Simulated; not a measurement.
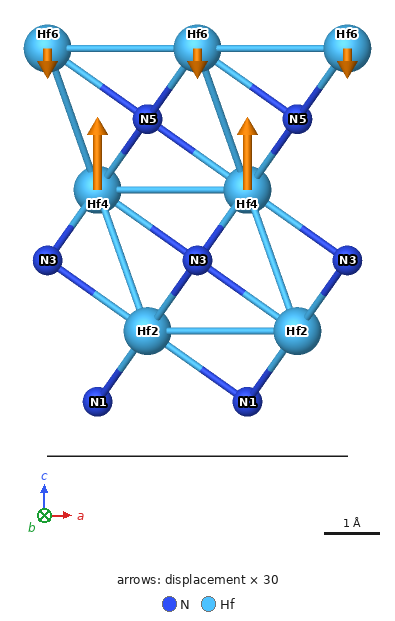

This is a constrained relaxation of a slab of composition HfN (cut from the Fm-3m phase). The starting structure is drawn; orange arrows show the displacements, 30 times their true length.

The picture is a ball-and-stick view of the 2 × 3 repeat of the cell, outlined in the plane, without the vacuum, seen along the b axis.

Case: clean slab, lower half held. The slab is the (1 1 1) face of HfN. 3 atoms are held fixed.

Method: DFT PBEsol, scalar-relativistic, plane waves, PAW.

Input
```yaml
crystal:
  lattice:
    - [3.1830776025, 0.0, 0.0]
    - [-1.5915388013, 2.756626066, 0.0]
    - [0.0, 0.0, 23.4974299482]
  atoms:
    - { symbol: "N", position: [0.3333333333, 0.6666666667, 0.3617416891] }
    - { symbol: Hf, position: [0.6666666667, 0.3333333333, 0.4170450135] }
    - { symbol: "N", position: [0.0, 0.0, 0.4723483378] }
    - { symbol: Hf, position: [0.3333333333, 0.6666666667, 0.5276516622] }
    - { symbol: "N", position: [0.6666666667, 0.3333333333, 0.5829549865] }
    - { symbol: Hf, position: [0.0, 0.0, 0.6382583109] }
basis:
  ecutwfc: 420
kpoints:
  mp_grid: { grid: [9, 9, 1] }
hamiltonian:
  xc: pbesol
scf:
  occupations: { method: gaussian, width: 0.1 }
output:
  forces: true
  eigenvalues: true
relax:
  adjacent_minimum: "off"
  f_tol: 0.03
  max_steps: 70
  constraints: [{ sites: [0, 1, 2] }]
efield:
  axis: 3
  dipole_correction: true
  ramp_width: 0.04
```

Run as
```bash
dft run input.yaml --threads 1 --pin off --max-ram 2560MiB --backend cpu --events-out ev --progress --plain --runs-dir out
```

Question: Which element moves most?

Answer: Hafnium: up to 0.045 Å, against 0.000 Å for nitrogen.

Question: Describe the change and its energy.

Answer: The largest move is that of Hf4, 0.045 Å along the normal (+c). N stays in place. The cell stays as it was. Some distances before and after: Hf4–Hf6 3.183 → 3.131 Å, Hf2–Hf4 3.183 → 3.220 Å, N3–Hf4 2.251 → 2.277 Å, Hf4–N5 2.251 → 2.225 Å. Over 4 geometry steps the energy falls by 28.6 meV per cell of the calculation. The largest force component left free by the constraints goes from 1.1 to 0.0013 eV/Å. The run took 46 s on 1 thread of Intel(R) Xeon(R) Platinum 8488C (Sapphire Rapids), with other jobs on the host, peak memory 0.53 GiB.

Limits of the set-up: the cell has an odd number of electrons but was run without spin polarisation.
